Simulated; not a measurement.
# Geometry relaxation, with input and output: In$_{16}$Se$_{15}$Br (part 3 of 3)

The same run, continued: In$_{16}$Se$_{15}$Br (defect cell, 32 atoms in the cell); DFT PBE+D3(BJ), scalar-relativistic, plane waves, PAW, spin-polarised; cutoff 420 eV, 3×3×2 k-mesh, Gaussian smearing of 0.02 eV, collinear spins. The structure derives from an entry of the Crystallography Open Database. It belongs to a series of runs on one base structure; here: Br on a Se site (f), charge +0, atoms relaxed at the host's cell.

Output, continued
```
  k-point 3 ↓: bands = ["-40.4561", "-40.4561", "-40.4560", "-40.4560", "-40.4559", "-40.4558", "-40.4432", "-40.4432", "-40.4431", "-40.4223", ... 64 levels left out ..., "-40.1975", "-8.4210", "-7.8656", "-7.8055", "-7.7957", "-7.7728", "-7.7559", "-7.7191", "-7.7092", "-7.7079", "-7.7031", "-7.6914", "-7.6655", "-7.6626", "-7.6358", "-7.6345", "-7.6341", "-7.6129", "-7.5849", "-7.5680", "-7.5634", "-7.5452", "-7.5403", "-7.5382", "-7.5375", "-7.5368", "-7.5218", "-7.5187", "-7.5181",
      "-7.5060", "-7.4992", "-7.4933", "-7.4641", "-7.4601", "-7.4582", "-7.4463", "-7.4346", "-7.4306", "-7.4254", "-7.4130", "-7.4106", "-7.4097", "-7.4077", "-7.4067", "-7.3837", "-7.3645", "-7.3517", "-7.3428", "-7.3321", "-7.3305", "-7.3290", "-7.3276", "-7.3260", "-7.3186", "-7.3074", "-7.3010", "-7.2888", "-7.2877", "-7.2868", "-7.2865", "-7.2861", "-7.2856", "-7.2845", "-7.2802", "-7.2682", "-7.2636", "-7.1944", "-7.1940", "-7.1922",
      "-7.1774", "-7.1754", "-7.1715", "-7.1578", "-7.1514", "-7.1509", "-7.1489", "-7.1222", "-7.1184", "-7.0139", "-7.0102", "-7.0098", "-6.9765", "-5.6971", "-5.6868", "-5.6146", "-5.6106", "-5.6025", "-5.4428", "-5.3939", "-5.3914", "-5.3272", "-5.3123", "-5.3111", "-5.1393", "-4.9518", "-4.8653", "-4.8023", "0.8146", "0.9150", "1.0141", "1.0934", "1.1633", "1.2318", "1.2411", "1.2440", "1.6571", "1.7744", "2.2387", "2.3741",
      "2.4262", "2.6222", "2.6517", "2.6630", "2.9506", "3.2156", "3.4386", "3.4388", "3.5216", "3.5657", "3.7144", "3.7662", "3.7692", "3.8105", "4.1132", "4.2471", "4.3959", "4.4536", "4.4634", "4.5071", "4.5315", "4.5981", "4.6830", "4.6891", "4.7115", "4.7452", "4.8753", "4.9150", "4.9282", "4.9393", "5.0620", "5.0722", "5.0788", "5.1393", "5.1825", "5.2397", "5.4663", "5.5274", "5.9723", "6.0736",
      "6.1369", "6.3238", "6.3274", "6.3298", "8.4403", "8.9568", "9.0316", "9.0849", "9.1251", "9.2380", "9.3417", "9.4238", "9.4321", "9.4570", "9.4679", "9.5912", "9.6306", "9.7863", "9.8273", "9.8737", "10.1771", "10.4897", "10.5841", "10.5996", "10.6469", "10.8520", "10.9655", "10.9876", "11.0074", "11.2815", "11.3767", "11.3909", "11.4933", "11.5833", "11.5914", "11.6060", "11.6396", "11.7262", "11.7571", "11.8142",
      "11.8693", "11.8756", "12.4313", "12.4592", "12.4768", "12.5549", "12.6425", "12.6699", "12.7173", "12.7927", "13.3463"]
--- Relaxed structure (10 steps of the walk, 9 accepted, 0 SCFs on fresh bases) ---
  F+E_penalty+E_count = -174409.72900862 eV   max|allowed force component| = 9.199e-3 eV/Å
  atoms:
    - { symbol: In, position: [0.3333333333333334, 0.1666666666666667, 0.1652802928415923] }
    - { symbol: In, position: [0.8335338060287463, 0.16706761205749232, 0.16574561685671382] }
    - { symbol: In, position: [0.33293238794250746, 0.6664661939712536, 0.16574561685671382] }
    - { symbol: In, position: [0.8335338060287464, 0.6664661939712538, 0.16574561685671382] }
    - { symbol: In, position: [0.709120518470852, 0.35456025923542606, 0.6712723662876158] }
    - { symbol: In, position: [0.14543974076457405, 0.3545602592354259, 0.6712723662876158] }
    - { symbol: In, position: [0.6666666666666666, 0.8333333333333334, 0.6650622028445363] }
    - { symbol: In, position: [0.14543974076457405, 0.7908794815291481, 0.6712723662876158] }
    - { symbol: In, position: [0.3333333333333334, 0.1666666666666667, 0.33196134876721306] }
    - { symbol: In, position: [0.833615905573744, 0.16723181114748775, 0.33234364944431743] }
    - { symbol: In, position: [0.33276818885251225, 0.6663840944262561, 0.33234364944431743] }
    - { symbol: In, position: [0.833615905573744, 0.6663840944262561, 0.33234364944431743] }
    - { symbol: In, position: [0.6678213403865474, 0.33391067019327375, 0.8361162905166011] }
    - { symbol: In, position: [0.16608932980672625, 0.3339106701932737, 0.8361162905166011] }
    - { symbol: In, position: [0.6666666666666666, 0.8333333333333334, 0.8320409203662025] }
    - { symbol: In, position: [0.16608932980672636, 0.8321786596134524, 0.8361162905166011] }
    - { symbol: Br, position: [0.3333333333333334, 0.1666666666666667, 0.5997996193773428] }
    - { symbol: Se, position: [0.8307369720317415, 0.16147394406348253, 0.5844088948201891] }
    - { symbol: Se, position: [0.33852605593651763, 0.6692630279682587, 0.5844088948201891] }
    - { symbol: Se, position: [0.8307369720317412, 0.6692630279682587, 0.5844088948201891] }
    - { symbol: Se, position: [0.6668419974363593, 0.33342099871817976, 0.08873648290776434] }
    - { symbol: Se, position: [0.16657900128182046, 0.33342099871817954, 0.08873648290776434] }
    - { symbol: Se, position: [0.6666666666666666, 0.8333333333333334, 0.08931643997697855] }
    - { symbol: Se, position: [0.16657900128182063, 0.8331580025636409, 0.08873648290776434] }
    - { symbol: Se, position: [0.3333333333333334, 0.1666666666666667, 0.9116114636401133] }
    - { symbol: Se, position: [0.8317072308284497, 0.16341446165689905, 0.9108743728595504] }
    - { symbol: Se, position: [0.33658553834310123, 0.6682927691715506, 0.9108743728595504] }
    - { symbol: Se, position: [0.8317072308284496, 0.6682927691715508, 0.9108743728595504] }
    - { symbol: Se, position: [0.6660732752435383, 0.3330366376217691, 0.409185113836678] }
    - { symbol: Se, position: [0.16696336237823078, 0.33303663762176916, 0.409185113836678] }
    - { symbol: Se, position: [0.6666666666666666, 0.8333333333333334, 0.40887934959772865] }
    - { symbol: Se, position: [0.16696336237823078, 0.8339267247564617, 0.409185113836678] }
--- Löwdin populations: 32 sites ---
  site symbol       q [e]    m [muB]
     0     In     12.7703     0.0006
     1     In     12.7711     0.0023
     2     In     12.7711     0.0023
     3     In     12.7711     0.0023
     4     In     12.8093     0.0931
     5     In     12.8093     0.0931
     6     In     12.7715     0.0064
     7     In     12.8093     0.0931
     8     In     12.7661     0.0005
     9     In     12.7708     0.0025
    10     In     12.7708     0.0025
    11     In     12.7708     0.0025
    12     In     12.7642     0.0273
    13     In     12.7642     0.0273
    14     In     12.7683     0.0026
    15     In     12.7642     0.0273
    16     Br      7.0770     0.0417
    17     Se     16.1521     0.0186
    18     Se     16.1521     0.0186
    19     Se     16.1521     0.0186
    20     Se     16.1850     0.0005
    21     Se     16.1850     0.0005
    22     Se     16.1851    -0.0005
    23     Se     16.1850     0.0005
    24     Se     16.1743     0.0566
    25     Se     16.1690    -0.0022
    26     Se     16.1690    -0.0022
    27     Se     16.1690    -0.0022
    28     Se     16.1894     0.0001
    29     Se     16.1894     0.0001
    30     Se     16.1909     0.0006
    31     Se     16.1894     0.0001
  spilling = 0.001898 (of n_electrons = 455.000000)
```

File populations.tsv
```
# site	symbol	l	j	q_up	q_dn
# orbitals = lowdin
# n_electrons = 455.000000
# spilling = 0.001898
0	In	0_5S	-	0.570610	0.570724
0	In	1_5P	-	0.821577	0.820869
0	In	2_4D	-	4.993254	4.993248
1	In	0_5S	-	0.571019	0.570223
1	In	1_5P	-	0.822452	0.820932
1	In	2_4D	-	4.993241	4.993241
2	In	0_5S	-	0.571019	0.570223
2	In	1_5P	-	0.822452	0.820932
2	In	2_4D	-	4.993241	4.993241
3	In	0_5S	-	0.571019	0.570223
3	In	1_5P	-	0.822452	0.820932
3	In	2_4D	-	4.993241	4.993241
4	In	0_5S	-	0.588900	0.586288
4	In	1_5P	-	0.868569	0.778400
4	In	2_4D	-	4.993753	4.993416
5	In	0_5S	-	0.588900	0.586288
5	In	1_5P	-	0.868569	0.778400
5	In	2_4D	-	4.993753	4.993416
6	In	0_5S	-	0.574955	0.572802
6	In	1_5P	-	0.820742	0.816610
6	In	2_4D	-	4.993246	4.993140
7	In	0_5S	-	0.588900	0.586288
7	In	1_5P	-	0.868569	0.778400
7	In	2_4D	-	4.993753	4.993416
8	In	0_5S	-	0.570813	0.570786
8	In	1_5P	-	0.819274	0.818775
8	In	2_4D	-	4.993250	4.993246
9	In	0_5S	-	0.570831	0.570684
9	In	1_5P	-	0.822549	0.820246
9	In	2_4D	-	4.993268	4.993268
10	In	0_5S	-	0.570831	0.570684
10	In	1_5P	-	0.822549	0.820246
10	In	2_4D	-	4.993268	4.993268
11	In	0_5S	-	0.570831	0.570684
11	In	1_5P	-	0.822549	0.820246
11	In	2_4D	-	4.993268	4.993268
12	In	0_5S	-	0.566951	0.557035
12	In	1_5P	-	0.835344	0.818238
12	In	2_4D	-	4.993447	4.993145
13	In	0_5S	-	0.566951	0.557035
13	In	1_5P	-	0.835344	0.818238
13	In	2_4D	-	4.993447	4.993145
14	In	0_5S	-	0.569301	0.568142
14	In	1_5P	-	0.822913	0.821499
14	In	2_4D	-	4.993225	4.993207
15	In	0_5S	-	0.566951	0.557035
15	In	1_5P	-	0.835344	0.818238
15	In	2_4D	-	4.993447	4.993145
16	Br	0_4S	-	0.926198	0.914879
16	Br	1_4P	-	2.633130	2.602799
17	Se	0_4S	-	0.884415	0.882862
17	Se	1_4P	-	2.201163	2.184071
17	Se	2_3D	-	4.999804	4.999801
18	Se	0_4S	-	0.884415	0.882862
18	Se	1_4P	-	2.201163	2.184071
18	Se	2_3D	-	4.999804	4.999801
19	Se	0_4S	-	0.884415	0.882862
19	Se	1_4P	-	2.201163	2.184071
19	Se	2_3D	-	4.999804	4.999801
20	Se	0_4S	-	0.878722	0.878386
20	Se	1_4P	-	2.214154	2.214000
20	Se	2_3D	-	4.999854	4.999854
21	Se	0_4S	-	0.878722	0.878386
21	Se	1_4P	-	2.214154	2.214000
21	Se	2_3D	-	4.999854	4.999854
22	Se	0_4S	-	0.878855	0.878930
22	Se	1_4P	-	2.213567	2.214042
22	Se	2_3D	-	4.999859	4.999859
23	Se	0_4S	-	0.878722	0.878386
23	Se	1_4P	-	2.214154	2.214000
23	Se	2_3D	-	4.999854	4.999854
24	Se	0_4S	-	0.883463	0.879691
24	Se	1_4P	-	2.232132	2.179325
24	Se	2_3D	-	4.999834	4.999833
25	Se	0_4S	-	0.878638	0.878362
25	Se	1_4P	-	2.204955	2.207412
25	Se	2_3D	-	4.999839	4.999837
26	Se	0_4S	-	0.878638	0.878362
26	Se	1_4P	-	2.204955	2.207412
26	Se	2_3D	-	4.999839	4.999837
27	Se	0_4S	-	0.878638	0.878362
27	Se	1_4P	-	2.204955	2.207412
27	Se	2_3D	-	4.999839	4.999837
28	Se	0_4S	-	0.878421	0.878287
28	Se	1_4P	-	2.216474	2.216546
28	Se	2_3D	-	4.999855	4.999854
29	Se	0_4S	-	0.878421	0.878287
29	Se	1_4P	-	2.216474	2.216546
29	Se	2_3D	-	4.999855	4.999854
30	Se	0_4S	-	0.879967	0.879041
30	Se	1_4P	-	2.215989	2.216318
30	Se	2_3D	-	4.999813	4.999813
31	Se	0_4S	-	0.878421	0.878287
31	Se	1_4P	-	2.216474	2.216546
31	Se	2_3D	-	4.999855	4.999854
```

Trajectory as extended XYZ (Å, eV, eV/Å), 3 of the 10 frames kept, from step=1 to step=10
```
32
Lattice="4.0318 -6.9832 0.0000 4.0318 6.9832 0.0000 0.0000 0.0000 16.7624" Properties=species:S:1:pos:R:3:forces:R:3 step=1 energy=-174409.37999
In    2.0159   -1.1639    2.7936    0.0000   0.0000  -0.0228
In    4.0318   -4.6555    2.7936    0.0126   0.0073  -0.0183
In    4.0318    2.3277    2.7936   -0.0126   0.0073  -0.0183
In    6.0477   -1.1639    2.7936    0.0000  -0.0146  -0.0183
In    4.0318   -2.3277   11.1748    0.8832  -0.5099   0.4514
In    2.0159    1.1639   11.1748    0.0000   1.0199   0.4514
In    6.0477    1.1639   11.1748    0.0000   0.0000   0.0811
In    4.0318    4.6555   11.1748   -0.8832  -0.5099   0.4514
In    2.0159   -1.1639    5.5876    0.0000   0.0000  -0.0607
In    4.0318   -4.6555    5.5876   -0.0163  -0.0094  -0.0166
In    4.0318    2.3277    5.5876    0.0163  -0.0094  -0.0166
In    6.0477   -1.1639    5.5876    0.0000   0.0188  -0.0166
In    4.0318   -2.3277   13.9688    0.0365  -0.0211   0.1058
In    2.0159    1.1639   13.9688    0.0000   0.0421   0.1058
In    6.0477    1.1639   13.9688    0.0000   0.0000   0.0580
In    4.0318    4.6555   13.9688   -0.0365  -0.0211   0.1058
Br    2.0159   -1.1639    9.8876    0.0000   0.0000  -1.3846
Se    4.0318   -4.6555    9.8876    0.0385   0.0222  -0.0937
Se    4.0318    2.3277    9.8876   -0.0385   0.0222  -0.0937
Se    6.0477   -1.1639    9.8876    0.0000  -0.0444  -0.0937
Se    4.0318   -2.3277    1.5065    0.0097  -0.0056   0.0002
Se    2.0159    1.1639    1.5065    0.0000   0.0112   0.0002
Se    6.0477    1.1639    1.5065    0.0000   0.0000  -0.0005
Se    4.0318    4.6555    1.5065   -0.0097  -0.0056   0.0002
Se    2.0159   -1.1639   15.2559    0.0000   0.0000  -0.0372
Se    4.0318   -4.6555   15.2559   -0.0483  -0.0279  -0.0220
Se    4.0318    2.3277   15.2559    0.0483  -0.0279  -0.0220
Se    6.0477   -1.1639   15.2559    0.0000   0.0557  -0.0220
Se    4.0318   -2.3277    6.8747    0.0057  -0.0033   0.0372
Se    2.0159    1.1639    6.8747    0.0000   0.0066   0.0372
Se    6.0477    1.1639    6.8747    0.0000   0.0000   0.0367
Se    4.0318    4.6555    6.8747   -0.0057  -0.0033   0.0372
32
Lattice="4.0318 -6.9832 0.0000 4.0318 6.9832 0.0000 0.0000 0.0000 16.7624" Properties=species:S:1:pos:R:3:forces:R:3 step=5 energy=-174409.71481
In    2.0159   -1.1639    2.7730    0.0000   0.0000   0.0091
In    4.0371   -4.6524    2.7879   -0.0019  -0.0011   0.0018
In    4.0264    2.3308    2.7879    0.0019  -0.0011   0.0018
In    6.0477   -1.1700    2.7879    0.0000   0.0022   0.0018
In    4.2247   -2.4392   11.2401    0.0141  -0.0081   0.0143
In    2.0159    1.3867   11.2401    0.0000   0.0163   0.0143
In    6.0477    1.1639   11.1518    0.0000   0.0000  -0.0318
In    3.8388    4.5441   11.2401   -0.0141  -0.0081   0.0143
In    2.0159   -1.1639    5.5674    0.0000   0.0000   0.0162
In    4.0375   -4.6522    5.5807   -0.0042  -0.0024  -0.0078
In    4.0260    2.3311    5.5807    0.0042  -0.0024  -0.0078
In    6.0477   -1.1705    5.5807    0.0000   0.0049  -0.0078
In    4.0597   -2.3439   14.0091   -0.0157   0.0090   0.0042
In    2.0159    1.1962   14.0091    0.0000  -0.0181   0.0042
In    6.0477    1.1639   13.9495    0.0000   0.0000  -0.0111
In    4.0038    4.6393   14.0091    0.0157   0.0090   0.0042
Br    2.0159   -1.1639    9.9044    0.0000   0.0000   0.0467
Se    4.0193   -4.6627    9.8224   -0.0308  -0.0178  -0.0049
Se    4.0442    2.3206    9.8224    0.0308  -0.0178  -0.0049
Se    6.0477   -1.1495    9.8224    0.0000   0.0356  -0.0049
Se    4.0326   -2.3282    1.4929    0.0089  -0.0052  -0.0036
Se    2.0159    1.1648    1.4929    0.0000   0.0103  -0.0036
Se    6.0477    1.1639    1.5140    0.0000   0.0000  -0.0185
Se    4.0310    4.6550    1.4929   -0.0089  -0.0052  -0.0036
Se    2.0159   -1.1639   15.2371    0.0000   0.0000   0.0198
Se    4.0048   -4.6710   15.2790    0.0225   0.0130  -0.0042
Se    4.0587    2.3122   15.2790   -0.0225   0.0130  -0.0042
Se    6.0477   -1.1328   15.2790    0.0000  -0.0260  -0.0042
Se    4.0282   -2.3257    6.8681   -0.0068   0.0039  -0.0107
Se    2.0159    1.1597    6.8681    0.0000  -0.0079  -0.0107
Se    6.0477    1.1639    6.8603    0.0000   0.0000   0.0022
Se    4.0354    4.6576    6.8681    0.0068   0.0039  -0.0107
32
Lattice="4.0318 -6.9832 0.0000 4.0318 6.9832 0.0000 0.0000 0.0000 16.7624" Properties=species:S:1:pos:R:3:forces:R:3 step=10 energy=-174409.72901
In    2.0159   -1.1639    2.7705    0.0000   0.0000  -0.0001
In    4.0342   -4.6541    2.7783   -0.0006  -0.0003  -0.0018
In    4.0293    2.3291    2.7783    0.0006  -0.0003  -0.0018
In    6.0477   -1.1667    2.7783    0.0000   0.0006  -0.0018
In    4.2885   -2.4760   11.2521    0.0012  -0.0007  -0.0030
In    2.0159    1.4603   11.2521    0.0000   0.0014  -0.0030
In    6.0477    1.1639   11.1480    0.0000   0.0000   0.0092
In    3.7750    4.5073   11.2521   -0.0012  -0.0007  -0.0030
In    2.0159   -1.1639    5.5645    0.0000   0.0000  -0.0011
In    4.0352   -4.6535    5.5709    0.0009   0.0005   0.0005
In    4.0284    2.3297    5.5709   -0.0009   0.0005   0.0005
In    6.0477   -1.1678    5.5709    0.0000  -0.0010   0.0005
In    4.0388   -2.3318   14.0153   -0.0051   0.0029  -0.0020
In    2.0159    1.1719   14.0153    0.0000  -0.0059  -0.0020
In    6.0477    1.1639   13.9470    0.0000   0.0000   0.0077
In    4.0248    4.6515   14.0153    0.0051   0.0029  -0.0020
Br    2.0159   -1.1639   10.0541    0.0000   0.0000   0.0039
Se    4.0004   -4.6736    9.7961   -0.0013  -0.0008  -0.0032
Se    4.0632    2.3096    9.7961    0.0013  -0.0008  -0.0032
Se    6.0477   -1.1276    9.7961    0.0000   0.0015  -0.0032
Se    4.0328   -2.3284    1.4874   -0.0008   0.0004   0.0004
Se    2.0159    1.1651    1.4874    0.0000  -0.0009   0.0004
Se    6.0477    1.1639    1.4972    0.0000   0.0000   0.0004
Se    4.0307    4.6549    1.4874    0.0008   0.0004   0.0004
Se    2.0159   -1.1639   15.2808    0.0000   0.0000   0.0044
Se    4.0121   -4.6668   15.2684   -0.0015  -0.0008  -0.0023
Se    4.0514    2.3164   15.2684    0.0015  -0.0008  -0.0023
Se    6.0477   -1.1412   15.2684    0.0000   0.0017  -0.0023
Se    4.0282   -2.3257    6.8589   -0.0012   0.0007   0.0038
Se    2.0159    1.1597    6.8589    0.0000  -0.0014   0.0038
Se    6.0477    1.1639    6.8538    0.0000   0.0000  -0.0015
Se    4.0354    4.6576    6.8589    0.0012   0.0007   0.0038
```

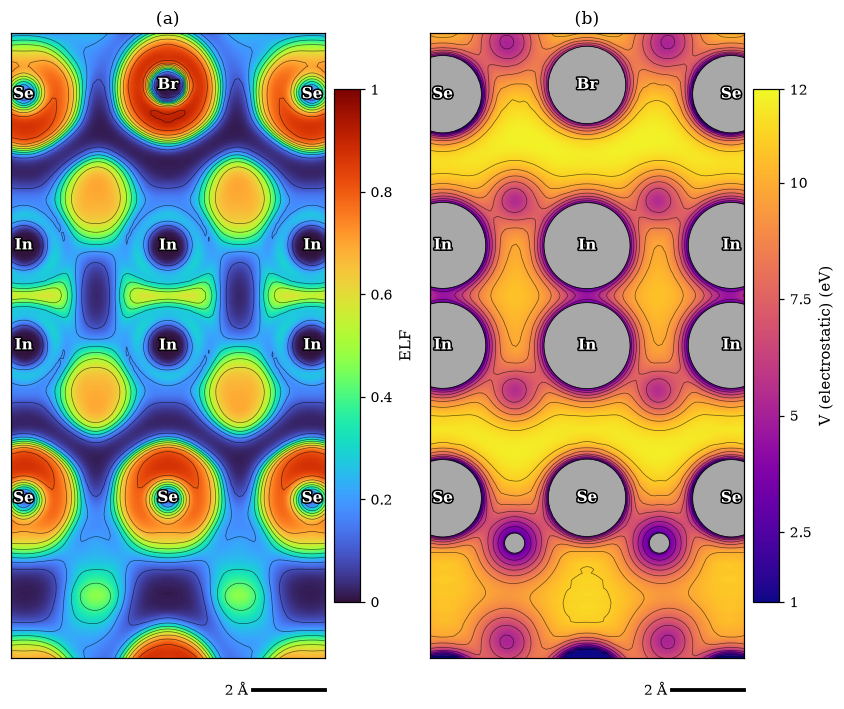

(a) electron localisation function; (b) electrostatic potential energy of an electron on the (010) plane of the calculation cell. Grey discs, where drawn, cover atomic cores. Atoms in the plane: In, Br and Se. In–In (2.79 Å): the ELF is about 0.55 at the midpoint (no localised pair between them). Outside the cores the potential energy rises away from the atoms and is highest about 2.1 Å from the nearest atoms; outside the discs it spans about 10 eV, and its zero is arbitrary. The fields are those of the smooth PAW valence density.

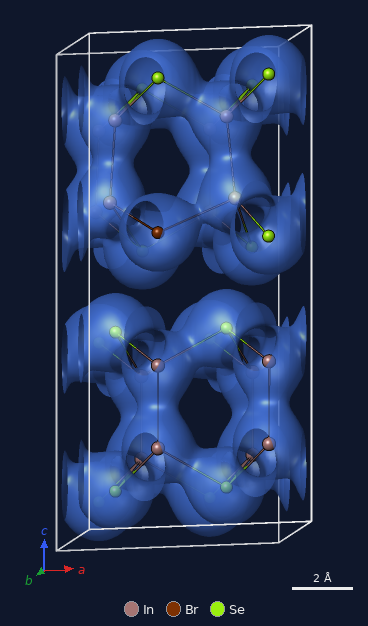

Isosurface of the valence pseudo-density at 0.2 e/Å³ (blue), seen at an oblique angle. Sticks mark near contacts. The outline is the calculation cell. At this value the density is joined into sheets; it holds about 90 % of the electrons treated as valence (semicore included). On the grid the lowest density along these lines, outside the cores, is 0.39 e/Å³ (In–Se, 2.65 Å), 0.34 e/Å³ (In–In, 2.78 Å) and 0.23 e/Å³ (In–Br, 2.88 Å).

Cost: a run of the PBE+D3(BJ) relaxation behind this (32 atoms in its input) needed 18 min of wall time on 4 threads of Intel Xeon Platinum 8488C (Sapphire Rapids), with a peak memory of 5.1 GiB. Launch command: `dft run input.yaml --threads 4 --pin off --max-ram 10240MiB --backend cpu --events-out ev --progress --plain --runs-dir out`. The machine was shared, so the time is rough. The program was a development build.
